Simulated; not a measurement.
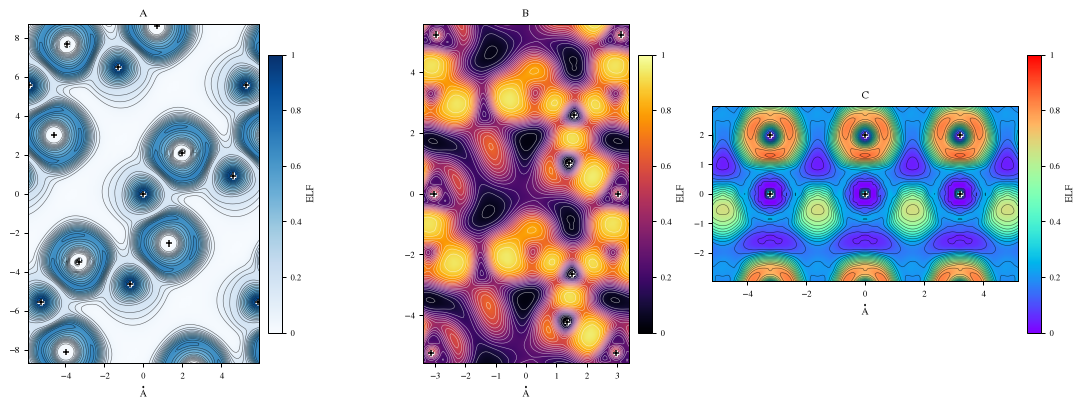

The ELF of 3 systems, each on a plane through atoms (crosses mark nuclei in the plane).

Theory: DFT PBE, scalar-relativistic, plane waves, PAW.

System 1: CdTe, the (11̄0) plane of the calculation cell. Space group P6₃mc; a cell that goes back to a database of computed crystals (as listed there, or changed since), not necessarily the ambient phase.

```
Cd Te
1.0
     0.00000    8.10034    7.66549
    -7.01510   -4.05017    7.66549
     7.01510   -4.05017    7.66549
Cd Te
18 18
Cartesian
  -2.3383 -1.3500 7.6673
  2.3383 -1.3500 15.3327
  2.3383 -1.3500 7.6673
  0.0000 -5.4002 15.3327
  0.0000 2.7001 7.6673
  0.0000 2.7001 15.3327
  4.6767 2.7001 15.3327
  -2.3383 -1.3500 15.3327
  -4.6767 2.7001 15.3327
  0.0000 -2.7001 11.4998
  -2.3383 1.3500 11.4998
  4.6768 -2.7001 11.4999
  -4.6768 -2.7001 11.4999
  2.3383 1.3500 11.4998
  2.3384 1.3501 19.1654
  0.0000 5.4003 11.4999
  0.0000 -2.7002 19.1654
  -2.3384 1.3501 19.1654
  -2.3383 -1.3500 10.5384
  -4.6767 2.7001 10.5384
  2.3383 -1.3500 10.5384
  0.0000 2.7001 2.8729
  0.0000 2.7001 10.5384
  0.0000 -5.4002 10.5384
  -2.3383 -1.3500 2.8729
  4.6767 2.7001 10.5384
  2.3383 -1.3500 2.8729
  0.0000 -2.7002 14.3711
  -2.3384 1.3501 14.3711
  -2.3383 1.3500 6.7055
  2.3383 1.3500 6.7055
  2.3384 1.3501 14.3711
  -4.6768 -2.7001 6.7056
  0.0000 -2.7001 6.7055
  0.0000 5.4003 6.7056
  4.6768 -2.7001 6.7056
```

System 2: SiC (amorphous cell), the (100) plane of the calculation cell. 

System 3: GaN, the (100) plane of the conventional cell. Space group P6₃mc; a cell that goes back to a database of computed crystals (as listed there, or changed since), not necessarily the ambient phase.

> Which map belongs to which system?

Panel A is system 1, CdTe: the plane holds Cd and Te. Cd–Te (2.87 Å): the ELF is about 0.50 at the midpoint and 0.15 at its lowest between the atoms. Panel B is system 2, SiC: the plane holds Si and C. Panel C is system 3, GaN: the plane holds Ga and N. Ga–N (1.98 Å): the ELF peaks at about 0.85 in the valence shell of N, 0.7 Å from its nucleus, and is about 0.45 at the midpoint.

Wall time of the runs: PBE cell relaxation (4 atoms), 63 s on one thread; PBE single point (2 runs, 16 to 36 atoms), 63 s to 1.7 min each on 2 to 4 threads. They ran on various Arm Neoverse and Intel Xeon processors. Launch command of the longest: `dft run input.yaml --threads 2 --pin off --max-ram 5120MiB --backend cpu --events-out ev --progress --plain --runs-dir out`. This isn't a like-for-like benchmark. The hosts were shared, so the times are rough. The program was a development build.
